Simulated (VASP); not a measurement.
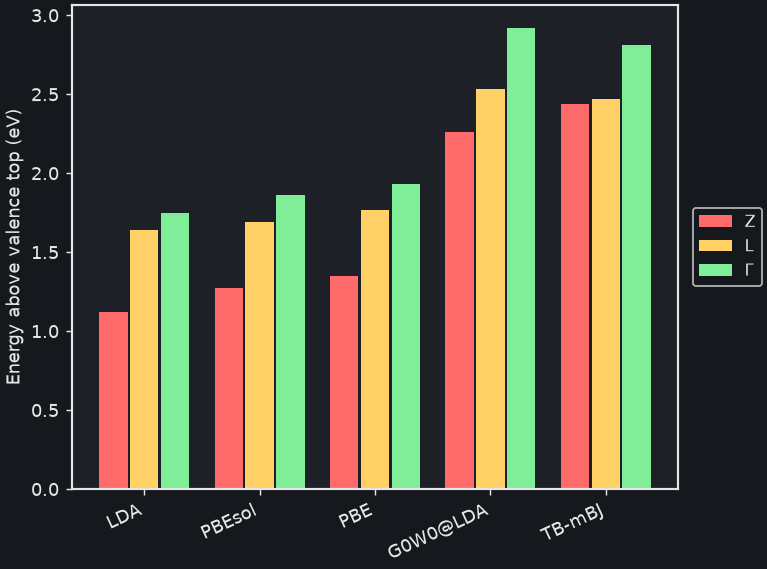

Lowest conduction level at each named k point, counted from the valence-band top at Z, by several methods on one cell of GaSe, space group R3m, 4 atoms in the primitive cell; a = 3.774 Å, c = 26.114 Å (hexagonal axes). All runs are without spin-orbit coupling and carry no moments. In reduced coordinates of the cell that was run, Z is (0.5, 0.5, 0.5) and L is (0.5, 0, 0).

Question: Does G0W0@LDA shift these levels rigidly from LDA?

Answer: The shifts are +1.14 eV at Z, +0.89 eV at L and +1.17 eV at Γ, and at points that aren't plotted +1.02 eV (F): over the named points that both runs hold, a spread of 0.28 eV on a mean of 1.05 eV, so one shift describes them only roughly. Over all 13 corrected points, named or not, the shifts from that run's own start go from +0.80 to +1.17 eV.

Question: How do the methods rank at Z?

Answer: From low to high: LDA 1.12, PBEsol 1.27, PBE 1.35, G0W0@LDA 2.26, TB-mBJ 2.44 eV.

| method | program | Z (eV) | L (eV) | Γ (eV) |
| --- | --- | --- | --- | --- |
| LDA | VASP | 1.12 | 1.64 | 1.75 |
| PBEsol | VASP | 1.27 | 1.69 | 1.86 |
| PBE | VASP | 1.35 | 1.77 | 1.93 |
| G0W0@LDA | VASP | 2.26 | 2.53 | 2.92 |
| TB-mBJ | VASP | 2.44 | 2.47 | 2.81 |

Settings. LDA: VASP PAW LDA potentials, release 64 (Se, Ga_d), 8×8×8 k mesh, 520 eV cutoff, Gaussian smearing of 0.02 eV (VASP 6.6.1). PBEsol: VASP PAW PBE potentials, release 64 (Se, Ga), 8×8×8 k mesh, 500 eV cutoff, Gaussian smearing of 0.1 eV (VASP 6.6.1). PBE: VASP PAW PBE potentials, release 64 (Se, Ga), 8×8×8 k mesh, 500 eV cutoff, Gaussian smearing of 0.1 eV (VASP). G0W0@LDA: LDA, VASP PAW LDA potentials, release 64 (Se_GW, Ga_d_GW), 4×4×4 k mesh, 500 eV cutoff, Gaussian smearing of 0.01 eV (VASP 6.6.1), G0W0 with GW iterations 1, cutoff of the response function 120 eV, frequency points 50 and empty bands 320. TB-mBJ: VASP PAW PBE potentials, release 64 (Se, Ga_d), 8×8×8 k mesh, 520 eV cutoff, Gaussian smearing of 0.02 eV (VASP 6.6.1).

These are five of the 6 methods that were run on this cell. Spin-orbit coupling is left out, which matters for Se. Most measured crystals of this composition in the Crystallography Open Database have another space group (No. 187). LDA, GGA and most meta-GGA functionals understate gaps. PBEsol and TB-mBJ: the PAW data sets were made with another functional. PBEsol and PBE: the potentials hold the d shell of Ga in the core, which widens gaps. G0W0@LDA: the k mesh is coarse, so the values aren't converged. G0W0@LDA: bands, screening cutoff and mesh are small and nothing is extrapolated, so the quasiparticle values aren't converged. TB-mBJ: this is a model potential built to give gaps, with no total energy. In reduced coordinates of the cell that was run, F is (0.5, 0.5, 0). The GW values are at finite bands, cutoffs and mesh, short of the basis limit.

Time and hardware: 5 timed runs behind this (inputs of 4 atoms) took 5.5 to 47 min of wall time each (median 14 min), on 1 to 4 MPI ranks of various Intel Xeon processors. Among them: PBE single point, 5.5 min on one MPI rank; PBEsol single point, 7.3 min on one MPI rank; LDA band structure, 14 min on one MPI rank; TB-mBJ band structure, 44 min on one MPI rank. Launch command of the longest: `mpirun -np 4 vasp_std > vasp.out`. The times give a sense of scale, and aren't a controlled comparison. The hosts were shared with other jobs, which can slow a run.
